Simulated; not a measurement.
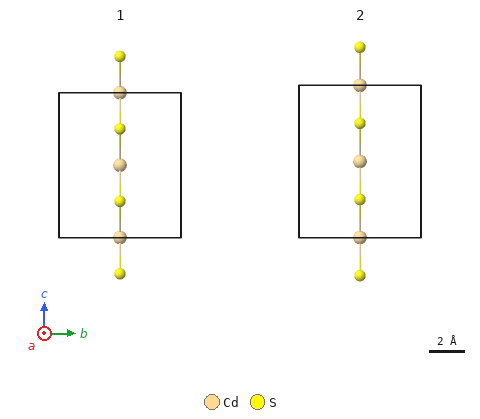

Two geometries of a wire of composition CdS, drawn at one scale. One is the start of a relaxation, the other its converged end. The picture is a ball-and-stick view of the 2 repeat of the cell, with the vacuum cut short, seen along the a axis.

All numbers below come from DFT PBE, scalar-relativistic, plane waves, PAW. (plane-wave cutoff 420 eV; k-point mesh 1 × 1 × 16; occupations gaussian; smearing width 0.05 eV; collinear spin; cell relaxed at fixed a, b, alpha, beta, gamma; force threshold 0.01 eV/Å; at most 45 steps)

### Which of the two is the end point?

Structure 2 is the relaxed one. Case: zigzag chain of atoms. After 4 accepted moves (5 points after the start) the energy has fallen by 71.8 meV per cell of the calculation. The largest force component goes from 0.17 to 0.00026 eV/Å. The SCF was repeated once at an unchanged geometry on a basis and grid sized afresh for the cell, which shifted the energy by 0.5 meV per cell of the calculation at most. The largest moves relative to the structure's centre, 0.10 Å, are those of Cd and S atoms. By element the largest moves are Cd 0.10 Å, S 0.10 Å. Along the periodic axis the drawn cell goes c 8.315 → 8.735 Å (+5.1 %). Some distances before and after: Cd–S 2.324 → 2.337 Å. Among the angles between lasting bonds that change: S–Cd–S 126.9° → 138.2°, Cd–S–Cd 126.9° → 138.2°. The program noted that the starting moments weren't kept. The run took 52 s on 2 threads of Arm Neoverse V2, with other jobs on the host, peak memory 0.58 GiB.
